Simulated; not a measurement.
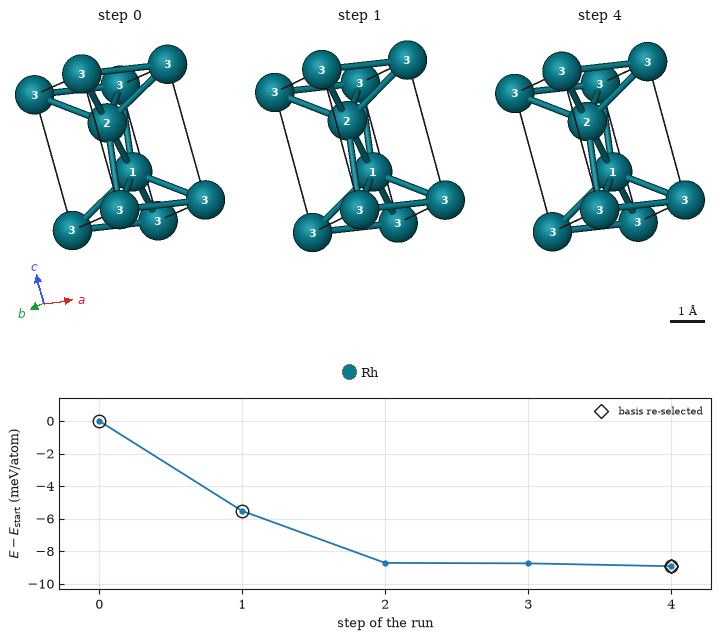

Frames of a relaxation of solid Rh (set up in C2/m), marked on the history of the run. The picture is a ball-and-stick view of the reduced cell, seen from a free direction. Lengths and directions refer to the drawn axes.

Case: film's bulk on the substrate's plane, third vector and atoms relaxed.

Level of theory: DFT PBE, scalar-relativistic, plane waves, PAW.

The input:
```yaml
crystal:
  lattice:
    - [6.8307328196, 0.0, 0.0]
    - [0.0, 8.3946365983, 0.0]
    - [2.2769109399, 1.3991060997, 0.7532424739]
  atoms:
    - { symbol: Rh, position: [0.0, 0.6666666667, 0.0] }
    - { symbol: Rh, position: [0.0, 0.3333333333, 0.0] }
    - { symbol: Rh, position: [0.0, 0.0, 0.0] }
basis:
  ecutwfc: 420
kpoints:
  mp_grid: { grid: [5, 4, 44] }
hamiltonian:
  xc: pbe
scf:
  occupations: { method: gaussian, width: 0.1 }
output:
  forces: true
  stress: true
  eigenvalues: true
relax:
  adjacent_minimum: "off"
  f_tol: 0.01
  max_steps: 50
  cell: { fix: [a, b, gamma], stress_tol: 0.1 }
```

Launched with:
```bash
dft run input.yaml --threads 8 --pin off --max-ram 28672MiB --backend cpu --events-out ev --progress --plain --runs-dir out
```

Q: What happens along the run?

A: The atoms keep their places relative to the cell (all moves are under 0.005 Å). The drawn cell changes as follows: a 2.777 → 2.773 Å (−0.1 %), b 3.909 → 3.932 Å (+0.6 %), c 4.519 → 4.605 Å (+1.9 %), α 112.7° → 113.4°, β 105.7° → 105.5°, γ 90.7° → 90.6°; the volume changes by +1.9 %. Among the contacts that change: Rh1–Rh2 2.658 → 2.694 Å, Rh1–Rh2 (another image) 2.730 → 2.762 Å. The space group stays C2/m (No. 12). Over 3 accepted moves (4 points after the start) the energy falls by 8.9 meV per atom. All forces vanish by symmetry, so only the cell relaxes. The pressure goes from −4.65 to −9.38 GPa. At 1 point the geometry stayed and the basis and grid were re-selected for the new cell (energy shift of 0.2 meV per atom at most each time). Cost: 6.9 s on 8 threads of AMD EPYC 9R45 96-Core Processor (Zen 5), on a shared host, peak memory 0.83 GiB. Energy changes below include the shifts from bases selected anew. From step 0 to 1: volume +3.1 %, energy −5.5 meV per atom. From step 1 to 4: volume −1.2 %, energy −3.4 meV per atom.
